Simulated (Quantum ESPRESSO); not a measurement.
## Single-point calculation of GaAs

GaAs (4 atoms in the cell), computed with Kohn-Sham DFT of a periodic cell, PBEsol, PseudoDojo 0.4.1 SR PBEsol standard, no spin polarisation (Quantum ESPRESSO 7.5).

The structure derives from a Materials Project entry. The volume is scaled by 0.94.

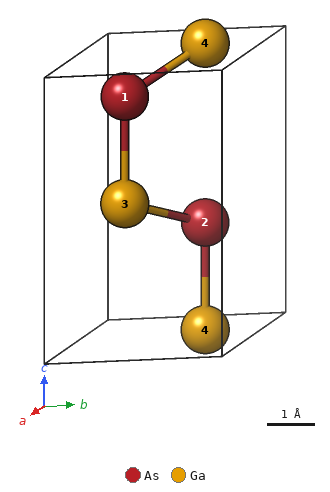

Fig. 1: The input geometry (ball-and-stick view of the cell of the calculation, seen slightly off an axis; atoms are numbered from 1 in the order of the input). Near neighbours in the crystal (not all of them lie inside the picture): As has 4 Ga at 2.40 to 2.41 Å; Ga has 4 As at 2.40 to 2.41 Å.

## Input file
```
&CONTROL
  calculation = 'scf'
  prefix = 'pwscf'
  outdir = './tmp'
  pseudo_dir = './pseudo'
  tprnfor = .true.
  tstress = .true.
  disk_io = 'nowf'
/
&SYSTEM
  ibrav = 0
  nat = 4
  ntyp = 2
  ecutwfc = 84
  nbnd = 38
  occupations = 'smearing'
  smearing = 'fd'
  degauss = 0.00367493
/
&ELECTRONS
  conv_thr = 8d-10
  electron_maxstep = 120
  mixing_beta = 0.5
/
ATOMIC_SPECIES
As    74.9216 As.upf
Ga    69.7230 Ga.upf
CELL_PARAMETERS angstrom
   3.9120657221    0.0000000000    0.0000000000
  -1.9560328610    3.3879482966    0.0000000000
   0.0000000000    0.0000000000    6.4516610730
ATOMIC_POSITIONS crystal
As     0.6666666667    0.3333333333    0.8740159000
As     0.3333333333    0.6666666667    0.3740159000
Ga     0.6666666667    0.3333333333    0.4999841000
Ga     0.3333333333    0.6666666667    0.9999841000
K_POINTS automatic
7 7 3 0 0 0
```

Hardware: 1 thread of Intel Xeon (Granite Rapids), 16 GiB of memory available, shared host.

Launch command:
```bash
OMP_NUM_THREADS=1 pw.x -in pw.in > pw.out
```

## What the program printed
```
This program is part of the open-source Quantum ESPRESSO suite
     for quantum simulation of materials; please cite
         "P. Giannozzi et al., J. Phys.:Condens. Matter 21 395502 (2009);
         "P. Giannozzi et al., J. Phys.:Condens. Matter 29 465901 (2017);
         "P. Giannozzi et al., J. Chem. Phys. 152 154105 (2020);
          URL
     in publications or presentations arising from this work. More details at

     Message from routine setup:
     using ibrav=0 with symmetry is DISCOURAGED, use correct ibrav instead

     G-vector sticks info
     --------------------
     sticks:   dense  smooth     PW     G-vecs:    dense   smooth      PW
     Sum        1261    1261    361                60011    60011    8917

     Using Slab Decomposition

     bravais-lattice index     =            0
     lattice parameter (alat)  =       7.3927  a.u.
     unit-cell volume          =     577.0468 (a.u.)^3
     number of atoms/cell      =            4
     number of atomic types    =            2
     number of electrons       =        56.00
     number of Kohn-Sham states=           38
     kinetic-energy cutoff     =      84.0000  Ry
     charge density cutoff     =     336.0000  Ry
     scf convergence threshold =      8.0E-10
     mixing beta               =       0.5000
     number of iterations used =            8  plain     mixing
     Exchange-correlation= PBESOL
                           (   1   4  10   8   0   0   0)

     celldm(1)=   7.392733  celldm(2)=   0.000000  celldm(3)=   0.000000
     celldm(4)=   0.000000  celldm(5)=   0.000000  celldm(6)=   0.000000

     crystal axes: (cart. coord. in units of alat)
               a(1) = (   1.000000   0.000000   0.000000 )
               a(2) = (  -0.500000   0.866025   0.000000 )
               a(3) = (   0.000000   0.000000   1.649170 )

     reciprocal axes: (cart. coord. in units 2 pi/alat)
               b(1) = (  1.000000  0.577350 -0.000000 )
               b(2) = (  0.000000  1.154701  0.000000 )
               b(3) = (  0.000000 -0.000000  0.606366 )

     PseudoPot. # 1 for As read from file:
     As.upf
     Pseudo is Norm-conserving + core correction, Zval = 15.0
     Generated using ONCVPSP code by D. R. Hamann
     Using radial grid of 1342 points,  6 beta functions with:
                l(1) =   0
                l(2) =   0
                l(3) =   1
                l(4) =   1
                l(5) =   2
                l(6) =   2

     PseudoPot. # 2 for Ga read from file:
     Ga.upf
     Pseudo is Norm-conserving + core correction, Zval = 13.0
     Generated using ONCVPSP code by D. R. Hamann
     Using radial grid of 1902 points,  6 beta functions with:
                l(1) =   0
                l(2) =   0
                l(3) =   1
                l(4) =   1
                l(5) =   2
                l(6) =   2

     atomic species   valence    mass     pseudopotential
     As               15.00    74.92160     As( 1.00)
     Ga               13.00    69.72300     Ga( 1.00)

     12 Sym. Ops. (no inversion) found ( 6 have fractional translation)

   Cartesian axes

     site n.     atom                  positions (alat units)
         1        As     tau(   1) = (   0.5000000   0.2886751   1.4414007  )
         2        As     tau(   2) = (  -0.0000000   0.5773503   0.6168158  )
         3        Ga     tau(   3) = (   0.5000000   0.2886751   0.8245587  )
         4        Ga     tau(   4) = (  -0.0000000   0.5773503   1.6491437  )

     number of k points=    16  Fermi-Dirac smearing, width (Ry)=  0.0037
                       cart. coord. in units 2pi/alat
        k(    1) = (   0.0000000   0.0000000   0.0000000), wk =   0.0136054
        k(    2) = (   0.0000000   0.0000000   0.2021219), wk =   0.0272109
        k(    3) = (   0.0000000   0.1649572   0.0000000), wk =   0.0816327
        k(    4) = (   0.0000000   0.1649572   0.2021219), wk =   0.1632653
        k(    5) = (   0.0000000   0.3299144   0.0000000), wk =   0.0816327
        k(    6) = (   0.0000000   0.3299144   0.2021219), wk =   0.1632653
        k(    7) = (   0.0000000   0.4948717   0.0000000), wk =   0.0816327
        k(    8) = (   0.0000000   0.4948717   0.2021219), wk =   0.1632653
        k(    9) = (   0.1428571   0.2474358   0.0000000), wk =   0.0816327
        k(   10) = (   0.1428571   0.2474358   0.2021219), wk =   0.1632653
        k(   11) = (   0.1428571   0.4123930   0.0000000), wk =   0.1632653
        k(   12) = (   0.1428571   0.4123930   0.2021219), wk =   0.3265306
        k(   13) = (   0.1428571   0.5773503   0.0000000), wk =   0.0816327
        k(   14) = (   0.1428571   0.5773503   0.2021219), wk =   0.1632653
        k(   15) = (   0.2857143   0.4948717   0.0000000), wk =   0.0816327
        k(   16) = (   0.2857143   0.4948717   0.2021219), wk =   0.1632653

     Dense  grid:    60011 G-vectors     FFT dimensions: (  45,  45,  72)

     Initial potential from superposition of free atoms

     starting charge      55.9947, renormalised to      56.0000
     Starting wfcs are   36 randomized atomic wfcs +    2 random wfcs

     Self-consistent Calculation

     iteration #  1     ecut=    84.00 Ry     beta= 0.50
     Davidson diagonalization with overlap
     ethr =  1.00E-02,  avg # of iterations =  4.9

     Threshold (ethr) on eigenvalues was too large:
     Diagonalizing with lowered threshold

     Davidson diagonalization with overlap
     ethr =  1.70E-04,  avg # of iterations =  4.2

     total energy              =    -729.21028304 Ry
     estimated scf accuracy    <       0.09601621 Ry

     iteration #  2     ecut=    84.00 Ry     beta= 0.50
     Davidson diagonalization with overlap
     ethr =  1.71E-04,  avg # of iterations =  2.0

     total energy              =    -729.21995852 Ry
     estimated scf accuracy    <       0.01057051 Ry

     iteration #  3     ecut=    84.00 Ry     beta= 0.50
     Davidson diagonalization with overlap
     ethr =  1.89E-05,  avg # of iterations =  4.8

     total energy              =    -729.22025881 Ry
     estimated scf accuracy    <       0.00143373 Ry

     iteration #  4     ecut=    84.00 Ry     beta= 0.50
     Davidson diagonalization with overlap
     ethr =  2.56E-06,  avg # of iterations =  5.4

     total energy              =    -729.22033922 Ry
     estimated scf accuracy    <       0.00003668 Ry

     iteration #  5     ecut=    84.00 Ry     beta= 0.50
     Davidson diagonalization with overlap
     ethr =  6.55E-08,  avg # of iterations =  2.1

     total energy              =    -729.22034403 Ry
     estimated scf accuracy    <       0.00000160 Ry

     iteration #  6     ecut=    84.00 Ry     beta= 0.50
     Davidson diagonalization with overlap
     ethr =  2.86E-09,  avg # of iterations =  2.1

     total energy              =    -729.22034423 Ry
     estimated scf accuracy    <       0.00000013 Ry

     iteration #  7     ecut=    84.00 Ry     beta= 0.50
     Davidson diagonalization with overlap
     ethr =  2.39E-10,  avg # of iterations =  2.4

     total energy              =    -729.22034427 Ry
     estimated scf accuracy    <       0.00000001 Ry

     iteration #  8     ecut=    84.00 Ry     beta= 0.50
     Davidson diagonalization with overlap
     ethr =  1.85E-11,  avg # of iterations =  2.2

     End of self-consistent calculation

          k = 0.0000 0.0000 0.0000 (  7523 PWs)   bands (ev):

   -25.8240 -25.8238 -25.8203 -25.8203 -25.8197 -25.8197 -25.8087 -25.8087
   -25.8079 -25.8079  -5.5505  -5.4494  -5.4465  -5.4465  -5.4312  -5.4312
    -5.3641  -5.3641  -5.3489  -5.3489  -3.7005  -1.7696   2.4772   8.2208
     8.2208   9.3812   9.5816   9.5816  10.3580  10.4466  13.0237  13.0237
    13.4267  15.0464  15.0464  16.8224  17.6222  17.6223

          k = 0.0000 0.0000 0.2021 (  7518 PWs)   bands (ev):

   -25.8240 -25.8238 -25.8201 -25.8201 -25.8199 -25.8199 -25.8085 -25.8085
   -25.8081 -25.8081  -5.5280  -5.4781  -5.4434  -5.4434  -5.4357  -5.4357
    -5.3597  -5.3597  -5.3521  -5.3521  -3.3558  -2.4580   3.8341   6.6425
     8.4951   8.4951   9.1563   9.1563  10.7182  11.5745  13.4396  13.4396
    14.1435  14.3820  14.3820  17.0312  17.4663  18.6879

          k = 0.0000 0.1650 0.0000 (  7495 PWs)   bands (ev):

   -25.8239 -25.8236 -25.8204 -25.8201 -25.8198 -25.8195 -25.8087 -25.8085
   -25.8080 -25.8077  -5.5574  -5.4704  -5.4437  -5.4410  -5.4240  -5.4240
    -5.3669  -5.3639  -5.3529  -5.3477  -3.4680  -1.5927   2.5968   6.6421
     7.6618   7.7965   9.0704   9.2800  11.4011  11.7169  13.0483  13.5177
    13.8284  15.1689  15.8868  16.1455  17.3142  17.6415

          k = 0.0000 0.1650 0.2021 (  7509 PWs)   bands (ev):

   -25.8238 -25.8237 -25.8202 -25.8200 -25.8199 -25.8197 -25.8085 -25.8083
   -25.8082 -25.8079  -5.5375  -5.4950  -5.4378  -5.4372  -5.4287  -5.4286
    -5.3632  -5.3595  -5.3563  -5.3513  -3.1338  -2.2597   3.8499   6.1983
     7.0491   8.0879   8.1911   8.8038  11.6617  12.4057  13.1235  14.0777
    14.2287  14.4106  15.1750  16.7590  17.6825  18.3032

          k = 0.0000 0.3299 0.0000 (  7489 PWs)   bands (ev):

   -25.8235 -25.8233 -25.8205 -25.8199 -25.8199 -25.8191 -25.8087 -25.8082
   -25.8081 -25.8073  -5.5725  -5.5165  -5.4331  -5.4308  -5.4087  -5.4076
    -5.3732  -5.3610  -5.3603  -5.3447  -2.8259  -1.1576   2.6919   5.0538
     5.4920   7.1027   8.1459   8.6923  11.1329  12.1433  13.5894  14.1022
    14.2130  16.1697  16.9776  17.2548  17.7601  18.0468

          k = 0.0000 0.3299 0.2021 (  7501 PWs)   bands (ev):

   -25.8235 -25.8234 -25.8203 -25.8200 -25.8197 -25.8193 -25.8086 -25.8083
   -25.8079 -25.8075  -5.5580  -5.5298  -5.4281  -5.4251  -5.4153  -5.4141
    -5.3690  -5.3630  -5.3567  -5.3489  -2.5215  -1.7336   3.3875   4.6008
     5.9468   7.4108   7.8470   8.1753  10.9367  11.9293  12.8837  14.6601
    15.0633  15.9787  16.8194  16.9789  17.4506  18.6320

          k = 0.0000 0.4949 0.0000 (  7496 PWs)   bands (ev):

   -25.8233 -25.8230 -25.8206 -25.8200 -25.8197 -25.8188 -25.8087 -25.8083
   -25.8077 -25.8069  -5.5830  -5.5500  -5.4261  -5.4254  -5.3977  -5.3942
    -5.3789  -5.3663  -5.3540  -5.3415  -2.0042  -0.9031   2.4024   3.7858
     5.0128   6.6751   7.1069   8.3023  10.7970  12.0238  13.3338  14.1197
    14.8410  16.2991  17.4441  18.5979  19.5817  19.7268

          k = 0.0000 0.4949 0.2021 (  7496 PWs)   bands (ev):

   -25.8233 -25.8232 -25.8204 -25.8200 -25.8194 -25.8190 -25.8086 -25.8084
   -25.8075 -25.8071  -5.5729  -5.5562  -5.4228  -5.4178  -5.4080  -5.4037
    -5.3720  -5.3643  -5.3518  -5.3457  -1.7676  -1.2187   2.4560   3.1226
     6.1633   6.9899   7.6531   7.7722  10.6008  11.1601  12.6631  13.4148
    15.2979  16.3647  17.8681  18.9349  19.7206  20.5050

          k = 0.1429 0.2474 0.0000 (  7485 PWs)   bands (ev):

   -25.8235 -25.8234 -25.8204 -25.8201 -25.8198 -25.8193 -25.8087 -25.8084
   -25.8080 -25.8075  -5.5676  -5.5036  -5.4350  -5.4343  -5.4136  -5.4130
    -5.3694  -5.3649  -5.3562  -5.3470  -3.0294  -1.2814   2.7212   5.5367
     6.0409   6.9182   8.4887   8.5290  12.3729  12.3825  12.9602  13.8074
    14.5664  15.0623  15.8131  17.1383  17.8122  18.2306

          k = 0.1429 0.2474 0.2021 (  7488 PWs)   bands (ev):

   -25.8235 -25.8235 -25.8202 -25.8201 -25.8197 -25.8194 -25.8085 -25.8083
   -25.8080 -25.8077  -5.5516  -5.5196  -5.4308  -5.4294  -5.4187  -5.4177
    -5.3662  -5.3638  -5.3561  -5.3511  -2.7146  -1.8939   3.6414   5.1449
     6.2049   7.1638   7.9502   7.9860  11.9625  12.6893  13.7212  13.7930
    14.1507  15.0351  16.0408  16.8579  18.0430  18.1237

          k = 0.1429 0.4124 0.0000 (  7524 PWs)   bands (ev):

   -25.8232 -25.8231 -25.8205 -25.8201 -25.8197 -25.8190 -25.8086 -25.8083
   -25.8078 -25.8072  -5.5778  -5.5405  -5.4298  -5.4238  -5.4023  -5.4005
    -5.3731  -5.3653  -5.3569  -5.3453  -2.2652  -0.9070   2.5740   4.3853
     5.0769   6.0029   7.5591   7.6819  12.1684  12.8194  13.0472  14.4866
    14.7043  16.3279  16.7557  17.3321  18.2216  19.6387

          k = 0.1429 0.4124 0.2021 (  7498 PWs)   bands (ev):

   -25.8233 -25.8232 -25.8202 -25.8201 -25.8195 -25.8192 -25.8085 -25.8083
   -25.8077 -25.8074  -5.5668  -5.5478  -5.4226  -5.4213  -5.4098  -5.4071
    -5.3693  -5.3653  -5.3543  -5.3496  -1.9981  -1.3388   2.8417   3.6818
     6.0145   6.4627   7.0721   7.9075  11.3912  12.5970  13.1986  14.0848
    14.5127  15.7943  16.6513  17.4211  18.4488  20.1410

          k = 0.1429 0.5774 0.0000 (  7506 PWs)   bands (ev):

   -25.8231 -25.8229 -25.8205 -25.8199 -25.8197 -25.8189 -25.8086 -25.8082
   -25.8077 -25.8070  -5.5805  -5.5573  -5.4285  -5.4194  -5.3980  -5.3940
    -5.3758  -5.3653  -5.3560  -5.3441  -1.6673  -0.9251   2.5200   3.4619
     5.1153   5.9723   6.8099   7.3943  12.1266  12.3248  13.1756  14.7739
    15.7769  15.7840  17.5152  18.4571  18.9210  19.6380

          k = 0.1429 0.5774 0.2021 (  7498 PWs)   bands (ev):

   -25.8232 -25.8231 -25.8202 -25.8200 -25.8195 -25.8191 -25.8085 -25.8083
   -25.8076 -25.8072  -5.5724  -5.5606  -5.4197  -5.4180  -5.4071  -5.4033
    -5.3702  -5.3635  -5.3538  -5.3485  -1.4801  -1.0986   2.3941   2.8613
     5.7946   6.7518   6.7679   7.6421  11.3101  12.1642  13.1749  13.6487
    14.1078  16.8772  17.4618  18.8693  19.5833  19.7811

          k = 0.2857 0.4949 0.0000 (  7503 PWs)   bands (ev):

   -25.8229 -25.8229 -25.8202 -25.8201 -25.8198 -25.8191 -25.8083 -25.8081
   -25.8077 -25.8073  -5.5752  -5.5607  -5.4319  -5.4104  -5.3997  -5.3995
    -5.3673  -5.3671  -5.3595  -5.3486  -1.5338  -0.9169   2.7138   3.4737
     4.8329   5.7470   6.6799   6.7355  11.7028  14.0959  14.4627  15.1648
    15.9921  16.0452  16.9979  17.1872  17.9934  18.5425

          k = 0.2857 0.4949 0.2021 (  7502 PWs)   bands (ev):

   -25.8230 -25.8230 -25.8200 -25.8200 -25.8196 -25.8193 -25.8082 -25.8081
   -25.8077 -25.8075  -5.5689  -5.5615  -5.4219  -5.4128  -5.4071  -5.4051
    -5.3660  -5.3638  -5.3570  -5.3542  -1.3671  -1.0485   2.5358   2.9116
     5.1725   6.0442   6.8673   7.5964  11.9017  12.5741  13.1691  15.1589
    15.1910  16.0692  16.7074  16.8122  18.7299  19.6658

     the Fermi energy is     9.9817 ev

!    total energy              =    -729.22034427 Ry
     estimated scf accuracy    <          6.6E-10 Ry
     smearing contrib. (-TS)   =      -0.00000062 Ry
     internal energy E=F+TS    =    -729.22034365 Ry

     The total energy is F=E-TS. E is the sum of the following terms:
     one-electron contribution =    -373.85666990 Ry
     hartree contribution      =     225.21635508 Ry
     xc contribution           =    -177.05604255 Ry
     ewald contribution        =    -403.52398629 Ry

     convergence has been achieved in   8 iterations

     Forces acting on atoms (cartesian axes, Ry/au):

     atom    1 type  1   force =     0.00000000   -0.00000000   -0.00129271
     atom    2 type  1   force =    -0.00000000    0.00000000   -0.00129271
     atom    3 type  2   force =     0.00000000    0.00000000    0.00129271
     atom    4 type  2   force =    -0.00000000   -0.00000000    0.00129271

     Total force =     0.002585     Total SCF correction =     0.000061

     Computing stress (Cartesian axis) and pressure

          total   stress  (Ry/bohr**3)                   (kbar)     P=       46.23
   0.00031540  -0.00000000   0.00000000           46.40       -0.00        0.00
  -0.00000000   0.00031540   0.00000000           -0.00       46.40        0.00
   0.00000000   0.00000000   0.00031209            0.00        0.00       45.91

=------------------------------------------------------------------------------=
   JOB DONE.
=------------------------------------------------------------------------------=
```

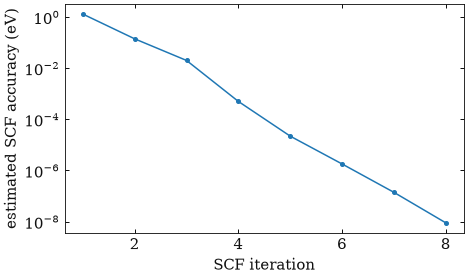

Fig. 2: Convergence of the self-consistent field: estimated SCF accuracy against the iteration. The field takes 8 iterations in all.

## Key numbers

| quantity | value |
| --- | --- |
| outcome | converged |
| space group (tolerance 0.01 Å) | P6₃mc (186) |
| electrons treated | 56 |
| free energy | −9921.5482 eV |
| Fermi energy | 9.982 eV |
| gap on the k-point mesh | 0.78 eV |
| pressure | 4.62 GPa |
| largest force (length of the vector) | 0.033 eV/Å |
| wall time | 36 s |
| peak memory | 0.17 GiB |
